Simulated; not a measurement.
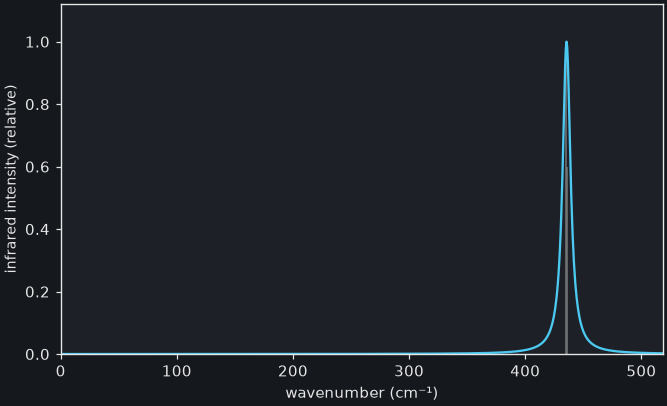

Plotted: infrared spectrum of the zone-centre phonons for AlAs, space group P6_3mc (No. 186). Lines are broadened by Lorentzians of 8 cm⁻¹ full width; the spectrum is scaled to its strongest line. These are zero-field (TO) frequencies; inactive modes don't show.

The given structure:
```xyz
4
Lattice="3.7617 0.0000 0.0000 -1.8808 3.2577 0.0000 0.0000 0.0000 6.2134" Properties=species:S:1:pos:R:3 pbc="T T T"
Al    0.0000    2.1718    0.0098
Al    1.8808    1.0859    3.1165
As    0.0000    2.1718    2.3265
As    1.8808    1.0859    5.4332
```

Calculation: infrared-active and silent optical phonons at the zone centre of an insulator with atoms at rest in the given cell, intensity summed over the level, zero macroscopic field, imaginary frequencies are negative; PAW. Level: PBE, no spin polarisation.

- wave cutoff: 420 eV
- k mesh: 12×12×6
- occupations: fixed
- pressure: 22 GPa

> Which are the strongest infrared lines?

The strongest infrared line is at 435.2 cm⁻¹, followed by 436.3 (60 % of it).

Keep in mind: response not fully shown to be converged on the k mesh.

Cost: the PBE phonon run behind this took 8.5 min of wall time on one thread of Arm Neoverse V1, with a peak memory of 1.8 GiB. Command: `dft run input.yaml --threads 1 --pin off --max-ram 3072MiB --backend cpu --events-out ev --progress --plain --runs-dir out`. The host was shared, and the program was a development build.
